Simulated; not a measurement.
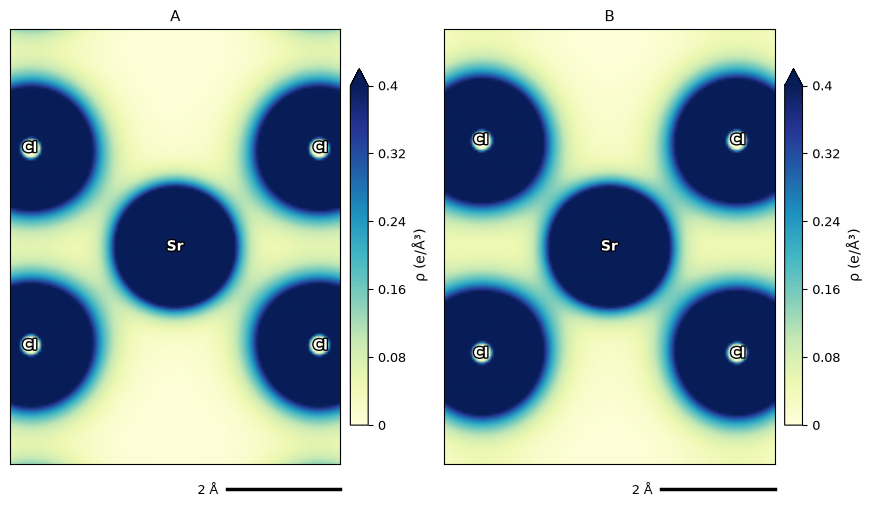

SrCl$_{2}$. The valence charge density (pseudo) of two cells that differ in size and shape, on the (11̄0) plane of each (indices in the axes of the calculation cell), at one length scale and on one colour scale: A has 30.5 Å³ an atom and B 25.8.

Space group I4/mmm.

Theory: DFT r2SCAN, scalar-relativistic, plane waves, PAW.

What changes from the larger cell to the smaller?

From the larger cell to the smaller, the shortest Sr–Cl contact goes from 3.10 to 2.95 Å, and the density at its midpoint from 0.12 to 0.16 e/Å³; the pressure goes from −2.2 to 4.9 GPa; the Kohn–Sham gap goes from 5.5 eV to 4.7 eV.

Of two timed runs behind this (r2SCAN single point; inputs of 3 atoms), the shorter took 15 s of wall time and the longer 16 s, on one thread of Arm Neoverse N1. The hosts were shared, and the program was a development build.
